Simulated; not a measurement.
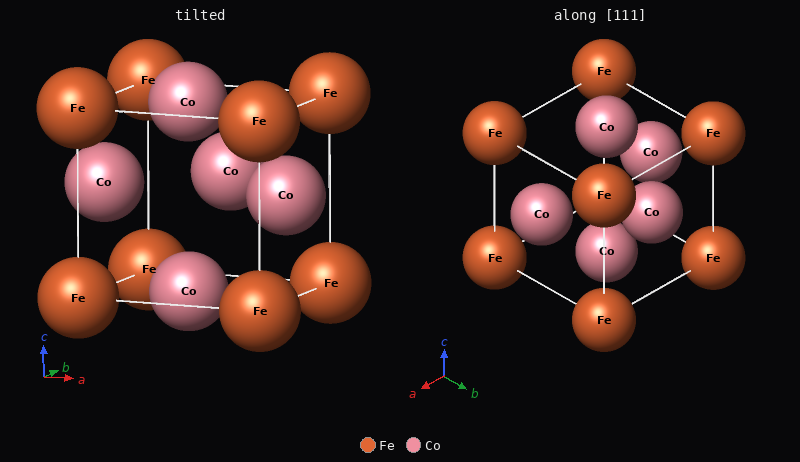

Crystal structure, spheres-only style, seen slightly off an axis and along [111]. The parallelepiped is the unit cell. Cell: a = 3.572 Å, b = 3.569 Å, c = 3.508 Å, α = 90.75°, β = 90.58°, γ = 90.88°.

Formula: FeCo₃. Apart from translations it has no symmetry (space group P1). With Z = 1, the cell contains 1 Fe, 3 Co.

Starting structure: a structure listed in the Materials Project. The cell was then strained or its atoms displaced on purpose. A calculation with the program used it as input.

At this level of theory the cell isn't at rest (compressed, at 11 GPa and force components up to 2.3 eV/Å), so its distances can differ from those at equilibrium, the more so the softer the solid.

Cost: the PBE single point behind this (4 atoms in its input) took 24 s on one thread of Arm Neoverse V2, with a peak memory of 0.44 GiB. The host was shared, so the time is rough. The program was a development build.
